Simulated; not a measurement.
Consider this structure.

```
O Sr Ti
1.0
     3.84928    0.00000    0.00000
     0.00000    3.84928    0.00000
     0.00000    0.00000    3.94321
O Sr Ti
3 1 1
Direct
  0.00000 0.50000 0.50000
  0.50000 0.00000 0.50000
  0.50000 0.50000 0.00000
  0.00000 0.00000 0.00000
  0.50000 0.50000 0.50000
```

Q: What crystal do these data define?

A: The structure is one of SrTiO3. Strictly the space group is P4/mmm (No. 123, within 0.01 Å). It is a distorted form of a primitive cubic structure, space group Pm-3m (No. 221) within 0.25 Å: cubic perovskite. One cell contains 1 Sr, 1 Ti, 3 O, 5 atoms in all. The polyhedra are TiO6 octahedra; they share corners. O is linked to four Sr and two Ti in a distorted octahedral arrangement (2.72 to 2.76 Å to Sr, 1.92 to 1.97 Å to Ti). Sr is coordinated by twelve O in a cuboctahedral arrangement at 2.72 to 2.76 Å. Ti is coordinated by six O in an octahedral arrangement at 1.92 to 1.97 Å. The bonds build a three-dimensional framework.

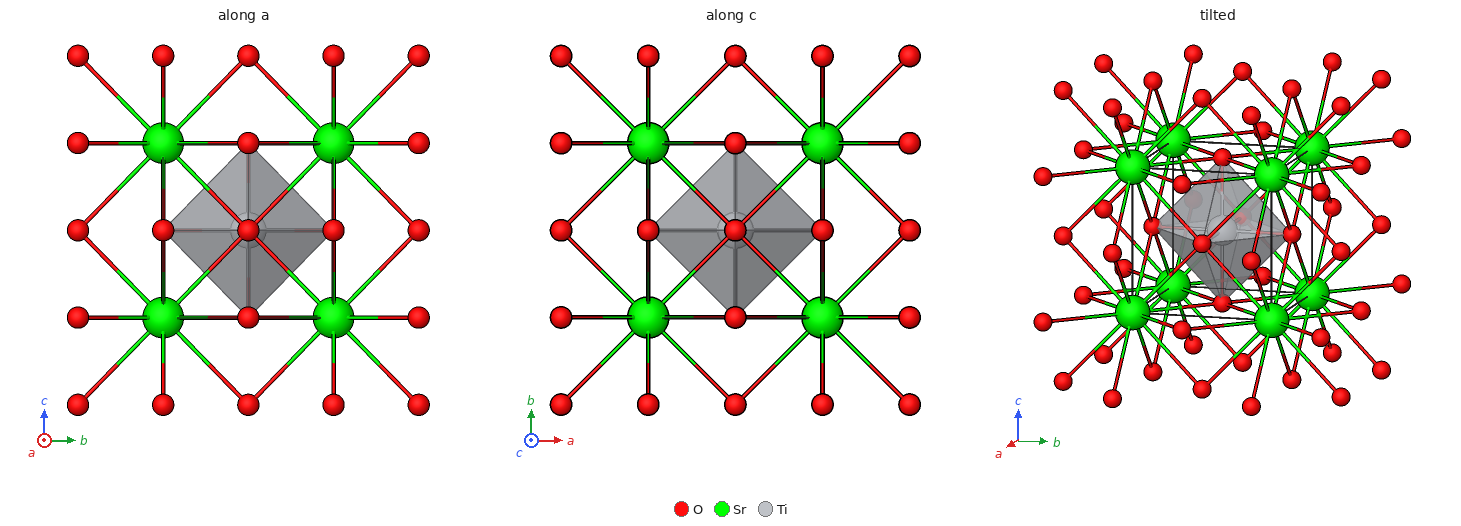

An orthographic polyhedral view of the structure, along the a axis, along the c axis and slightly off an axis. One unit cell is framed, with atoms on its boundary repeated. Some atoms of the next cells are drawn as well.

The structure comes from a structure based on an entry of the Materials Project. The cell was then strained or its atoms displaced on purpose. A calculation with the program used it as input.

At this level of theory the cell isn't at rest (compressed, at 4 GPa), so its distances can differ from those at equilibrium, the more so the softer the solid.

Time and hardware: the r2SCAN single point behind this (5 atoms in its input) took 2.6 s of wall time on 8 threads of Intel Xeon Platinum 8488C (Sapphire Rapids), with a peak memory of 0.61 GiB. Command: `dft run input.yaml --threads 8 --pin off --max-ram 20480MiB --backend cpu --events-out ev --progress --plain --runs-dir out`. The host was shared, and the program was a development build.
